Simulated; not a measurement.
## Electronic structure of MgS in real space

Input

```
crystal:
  lattice:
    - [3.8433776741, 0.0, 0.0]
    - [-1.9216888371, 3.3284627021, 0.0]
    - [0.0, 0.0, 6.2562797597]
  atoms:
    - { symbol: Mg, position: [0.0, 0.0, 0.5] }
    - { symbol: Mg, position: [0.0, 0.0, 0.0] }
    - { symbol: S, position: [0.3333333333, 0.6666666667, 0.25] }
    - { symbol: S, position: [0.6666666667, 0.3333333333, 0.75] }
basis:
  ecutwfc: 420
kpoints:
  mp_grid: { grid: [6, 6, 4] }
hamiltonian:
  xc: pbesol
scf:
  occupations: { method: gaussian, width: 0.02 }
output:
  forces: true
  stress: true
  eigenvalues: true
  write_density: true
  write_potential: true
  elf: true
  volumetric_format: npy
relax:
  adjacent_minimum: "off"
  f_tol: 0.01
  max_steps: 60
  cell: { stress_tol: 0.1 }
```

Command:

```sh
dft run input.yaml --threads 1 --pin off --max-ram 2560MiB --backend cpu --events-out ev --progress --plain --runs-dir out
```

Below, planes, directions and counts refer to the conventional cell (a = 3.63 Å, b = 3.63 Å, c = 6.13 Å, α = 90.00°, β = 90.00°, γ = 120.00°).

The fields are those of the relaxed geometry.

Space group P6₃/mmc; a cell that goes back to a database of computed crystals (as listed there, or changed since), not necessarily the ambient phase.

The calculation used DFT PBEsol, scalar-relativistic, plane waves, PAW.

Core electrons are frozen (PAW), and the valence fields are smoothed inside the atomic spheres.

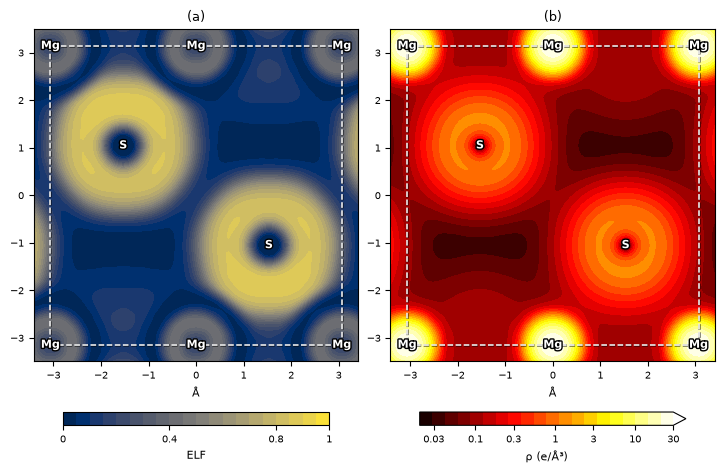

Figure 1. (a) electron localisation function; (b) valence electron density on the (110) plane of the conventional cell.

Question: Describe what can be read from this map.

Answer: The section cuts through Mg and S sites.
Mg–S (2.60 Å): the density is about 0.28 e/Å³ at the midpoint; the ELF peaks at about 0.90 in the valence shell of S, 0.9 Å from its nucleus, and falls to about 0.05 next to Mg (a largely ionic contact).
Between the atoms the lowest density in this plane is 0.04 e/Å³.

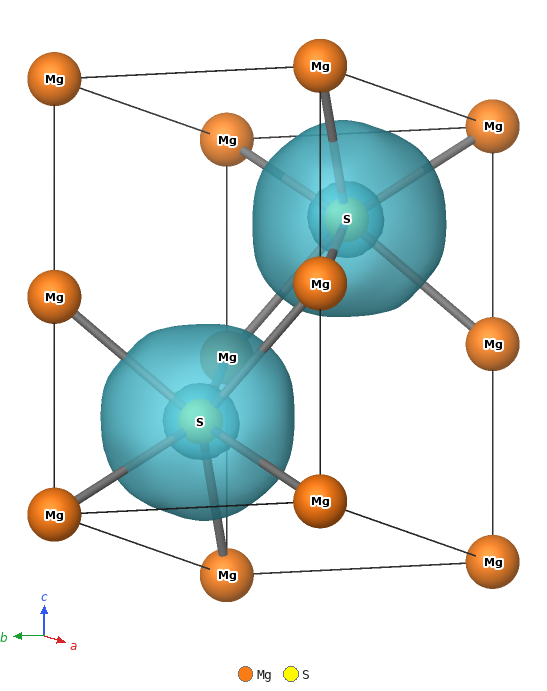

Figure 2. Isosurface of the ELF at 0.65 (cyan), seen at an oblique angle. Only the valence region is drawn (cores and ρ < 0.01 e/Å³ removed). Sticks mark near contacts.

Question: Identify the bonds, lone pairs and shells in this picture.

Answer: The ELF exceeds this value in two regions wrapped around S (the valence shell of each), counted in one cell of 4 atoms. Any copies at cell faces, edges or corners count once.

Question: Metal or insulator at this level of theory?

Answer: It is gapped, with a Kohn–Sham gap of 3.3 eV at the computed k-points (the band edges may lie off the mesh, which would make the gap smaller).

Time and hardware: the PBEsol cell relaxation behind this (4 atoms in its input) needed 21 s on one thread of Arm Neoverse N1, with a peak memory of 0.37 GiB. The host was shared with other jobs. The program was a development build.
